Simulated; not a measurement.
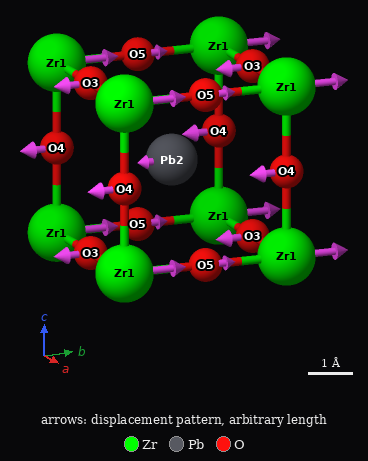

Lattice vibrations of crystalline ZrPbO₃ relaxed at 18 GPa, space group Pm-3m (No. 221), at the zone centre. The optical levels lie at 141i (×3), 50i (×3), 136 (×3), 650 (×3) cm⁻¹. One mode is drawn. The pink arrows give the relative displacements of the atoms. A ball-and-stick model of the cell of the calculation, seen slightly off an axis. Only the shorter bonds are drawn.

These are results of DFT PBE, scalar-relativistic, plane waves, PAW, not measurements. Set-up: plane-wave cutoff 420 eV; k-point mesh 8 × 8 × 8; occupations fixed; target pressure 18 GPa; no spin polarisation.

Frequencies are those without the non-analytic (LO–TO) term.

Q: To which level does it belong?

A: The level at 136 cm⁻¹. This is the T₁u mode (triply degenerate; one member of the set is drawn), optical level 3 of 4, counted from below (2 lower levels are imaginary, so the structure is unstable), infrared-active by symmetry. All motion is along b; it mainly bends the O–Zr, O–Pb bonds; the kinetic energy is shared as Zr 67 %, Pb 22 %, O 11 %. Its infrared intensity is 15 (D/Å)²/amu for the set.

Timing: the PBE phonon run behind this took 79 s (wall time) on one thread of AMD EPYC 9R45 (Zen 5), with a peak memory of 1.6 GiB. Launch command: `dft run input.yaml --threads 1 --pin off --max-ram 3072MiB --backend cpu --events-out ev --progress --plain --runs-dir out`. The host was shared, and the program was a development build.
